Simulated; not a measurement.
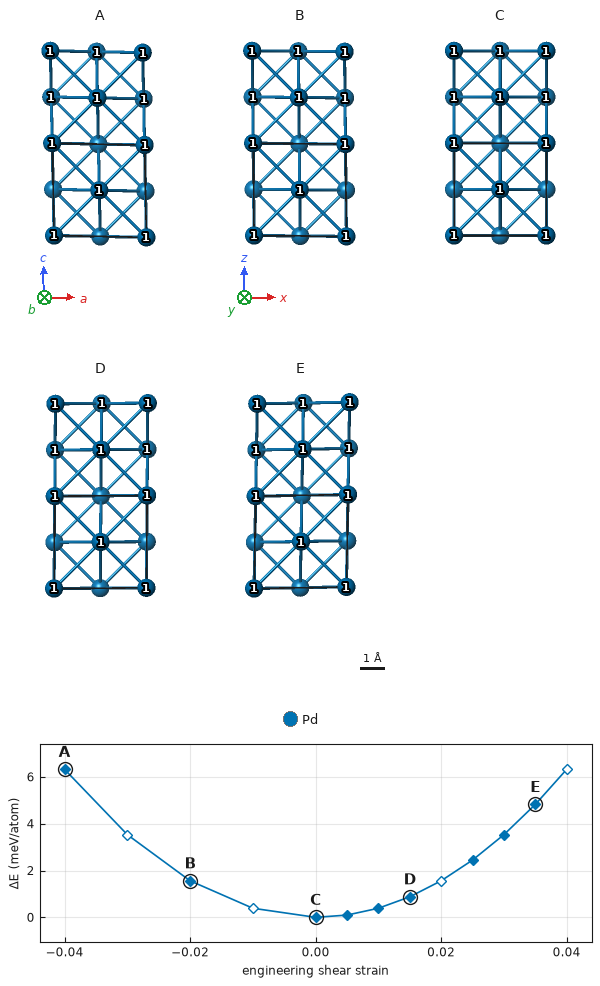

Solid Pd (Fm-3m): the cell is strained in shear in the xz plane, with the atoms kept at their fractional coordinates. x, y and z are the Cartesian axes of the input. The lettered frames are marked on the plot. Hollow markers are points alike by symmetry, not computed again. The picture is a ball-and-stick view of the conventional cell (4 times the calculation's cell), repeated 1 × 1 × 2 with one cell outlined, seen along the b axis. Lengths and directions refer to the drawn axes.

All numbers below come from DFT PBE, scalar-relativistic, plane waves, PAW. Set-up: plane-wave cutoff 420 eV; k-point mesh 20 × 20 × 20; occupations gaussian; smearing width 0.15 eV; no spin polarisation. Energies (free energies at the smearing named) are counted from the cell as listed in its source, which wasn't relaxed.

### Describe the profile.

The lowest computed point lies at the strain 0.00 (0.00 meV/atom). At the ends of the scan the energy is 6.32 meV/atom (−0.04) and 6.32 meV/atom (0.04). The unrelaxed reference is under a pressure of 7.7 GPa. The distortion takes the space group from Fm-3m to Immm. At the strain −0.04 the cell of the drawing goes a 3.890 → 3.891 Å, c 3.890 → 3.891 Å, β 90.0° → 92.3°.

Time and hardware: 9 of the runs behind this (PBE single point) took 2.6 to 21 s of wall time each (median 20 s), on one thread of Arm Neoverse V1 (where recorded). Some hosts were shared with other jobs. The program was a development build.
